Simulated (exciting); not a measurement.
## A series of single points on Cd

System: Cd (1 atom in the cell).
Method: Kohn-Sham DFT of a periodic cell, PBE, all-electron LAPW+lo, shipped species files, no spin polarisation (exciting sodium).

The 7 runs differ only in the geometry, by an even scaling of the cell at fixed fractional positions. The structure derives from a Materials Project entry.

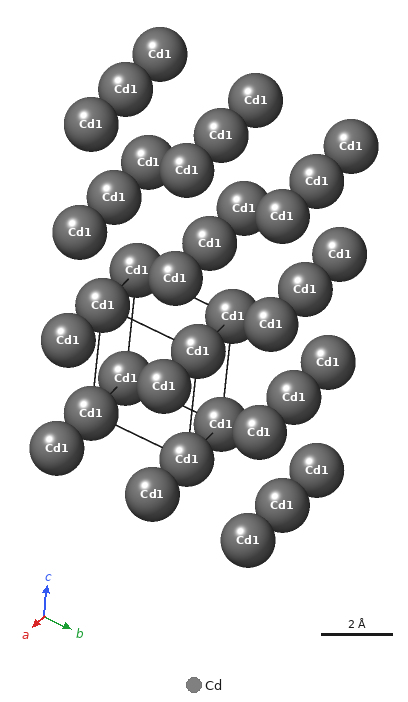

Figure 1. The structure of run 4 (spheres-only view of the cell of the calculation, repeated 2 × 2 × 3, seen slightly off an axis; atoms are numbered from 1 in the order of the input).

## Input of run 4
```
<input>
  <title>Cd</title>
  <structure speciespath="./" tshift="false">
    <crystal scale="1">
      <basevect>-3.371879898145 3.371879898145 3.371879898145</basevect>
      <basevect>3.371879898145 -3.371879898145 3.371879898145</basevect>
      <basevect>3.371879898145 3.371879898145 -3.371879898145</basevect>
    </crystal>
    <species speciesfile="Cd.xml" rmt="2.3">
      <atom coord="0.000000000000 0.000000000000 0.000000000000"/>
    </species>
  </structure>
  <groundstate do="fromscratch" ngridk="10 10 10" rgkmax="9" gmaxvr="14" lmaxapw="10" lmaxmat="10" lmaxvr="8" xctype="GGA_PBE" stype="Fermi Dirac" swidth="0.00183747" nempty="8" ValenceRelativity="iora*" epsengy="1e-05" epspot="1e-05" maxscl="60" tforce="true" outputlevel="normal"/>
</input>
```

Command:
```bash
OMP_NUM_THREADS=1 exciting_smp
```

Lattice vectors (Å) and fractional positions of run 4:
```
  -1.784322    1.784322    1.784322
   1.784322   -1.784322    1.784322
   1.784322    1.784322   -1.784322
Cd  0.000000  0.000000  0.000000
```

Run 3 has the same physical settings and fractional positions; its lattice vectors (Å) are:
```
  -1.772346    1.772346    1.772346
   1.772346   -1.772346    1.772346
   1.772346    1.772346   -1.772346
```

## Results, with one run withheld

| run | volume per atom (Å³) | free energy per atom, from the lowest run given (meV) |
| --- | --- | --- |
| 1 | 21.360 | 25.01 |
| 2 | 21.815 | 14.41 |
| 3 | 22.269 | ? |
| 4 | 22.724 | 2.87 |
| 5 | 23.178 | 0.55 |
| 6 | 23.633 | 0.00 |
| 7 | 24.087 | 2.04 |

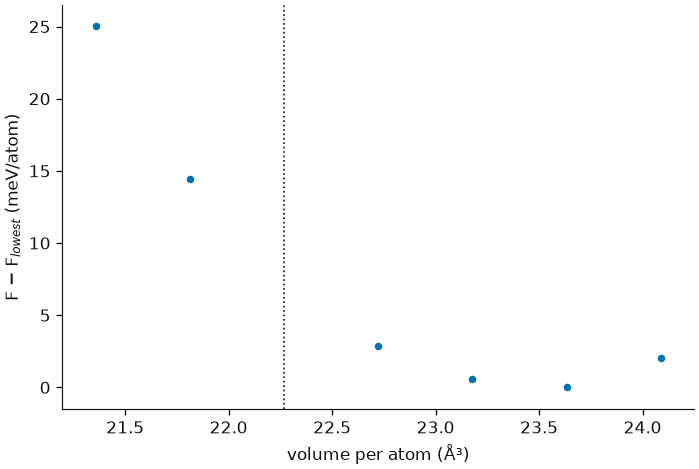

Figure 2. Free energy per atom of the runs given; the dotted line marks run 3.

Estimate the energy of run 3 from the others.

A cubic polynomial in V^(−2/3) (the Birch–Murnaghan form), fitted to the 6 runs given, misses them by at most 0.28 meV per atom. With x = V^(−2/3) − 0.12449 Å⁻², it reads F = 2.3935 + 1900.5 x + 4.0437e+05 x² + 2.8166e+06 x³ (meV per atom). At run 3 it gives 7.30 meV per atom, and the run itself gives 7.48. The fit has its minimum at 23.444 Å³ per atom, where V d²F/dV² gives 34.8 GPa: the bulk modulus at this level, since symmetry fixes the shape and the positions.

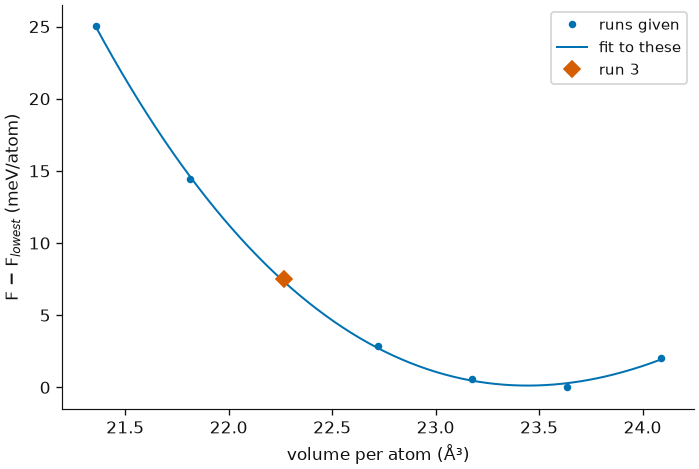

Figure 3. The fit and the withheld run.

## Some lines of the output (run 3)
```
[...]
 DOS at Fermi energy (states/Ha/cell)       :        20.44002519
 Absolute change in total energy   (target) :  0.579230E-04  ( 0.100000E-04)
 Total energy                               :     -5596.02034469
 Fermi energy                               :         0.26087376
 DOS at Fermi energy (states/Ha/cell)       :        20.44001648
 Absolute change in total energy   (target) :  0.293794E-04  ( 0.100000E-04)
 Total energy                               :     -5596.02034239
 DOS at Fermi energy (states/Ha/cell)       :        20.44001763
 Absolute change in total energy   (target) :  0.229578E-05  ( 0.100000E-04)
 Total energy                               :     -5596.02034233
 DOS at Fermi energy (states/Ha/cell)       :        20.44001762
 Absolute change in total energy   (target) :  0.610453E-07  ( 0.100000E-04)
 Total energy                               :     -5596.02034227
 DOS at Fermi energy (states/Ha/cell)       :        20.44001765
```

Wall time of the runs: PBE single point, 24 s; PBE equation of state (6 runs), 22 to 27 s each. They ran on one thread of Arm Neoverse V1. The times give a sense of scale, and aren't a controlled comparison. The hosts were shared, so the times are rough.
